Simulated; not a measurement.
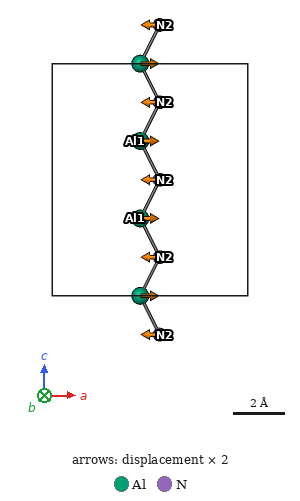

This is a relaxation of a wire of composition AlN. The starting structure is drawn; orange arrows show the displacements (the part carried along by the change of the cell is left out), magnified 2 times.

Style: ball-and-stick. Shown: the 3 repeat of the cell, with the vacuum cut short, along the b axis.

Case: zigzag chain of atoms.

Computed with DFT PBEsol, scalar-relativistic, plane waves, PAW.

The input:
```yaml
crystal:
  lattice:
    - [9.8, 0.0, 0.0]
    - [0.0, 9.3, 0.0]
    - [0.0, 0.0, 3.0706345416]
  atoms:
    - { symbol: Al, position: [0.4608337431, 0.5, 0.0], spin: 0.5 }
    - { symbol: "N", position: [0.5391662569, 0.5, 0.5], spin: 0.5 }
basis:
  ecutwfc: 420
kpoints:
  mp_grid: { grid: [1, 1, 21] }
hamiltonian:
  xc: pbesol
scf:
  occupations: { method: gaussian, width: 0.05 }
output:
  forces: true
  stress: true
  eigenvalues: true
  populations: true
  write_density: true
  write_potential: true
  elf: true
  volumetric_format: npy
magnetization:
  spin_polarized: true
relax:
  adjacent_minimum: "off"
  f_tol: 0.01
  max_steps: 45
  cell: { fix: [a, b, alpha, beta, gamma], stress_tol: 0.03 }
```

Run as
```bash
dft run input.yaml --threads 2 --pin off --max-ram 5120MiB --backend cpu --events-out ev --progress --plain --runs-dir out
```

**Describe the change and its energy.**

The largest moves relative to the structure's centre, 0.38 Å, are those of Al1 and N2. By element the largest moves are Al 0.38 Å, N 0.38 Å. Along the periodic axis the drawn cell goes c 9.212 → 10.102 Å (+9.7 %). Some distances before and after: Al1–N2 1.717 → 1.684 Å. Among the angles between lasting bonds that change: Al1–N2–Al1 126.9° → 180.0°, N2–Al1–N2 126.9° → 180.0°. After 6 accepted moves (9 points after the start) the energy has fallen by 0.518 eV per cell of the calculation. The largest force component goes from 1.1 to 0.0003 eV/Å. The line search rejected the trial step at point 4 of the run, counted from 0. At 2 points the geometry stayed and the basis and grid were re-selected for the new cell (energy shift of 10.9 meV per cell of the calculation at most each time). The program noted that the starting moments weren't kept. Cost: 5 min on 2 threads of Intel(R) Xeon(R) Processor @ 2.50GHz (Skylake/Cascade Lake) (shared host), peak memory 0.51 GiB.
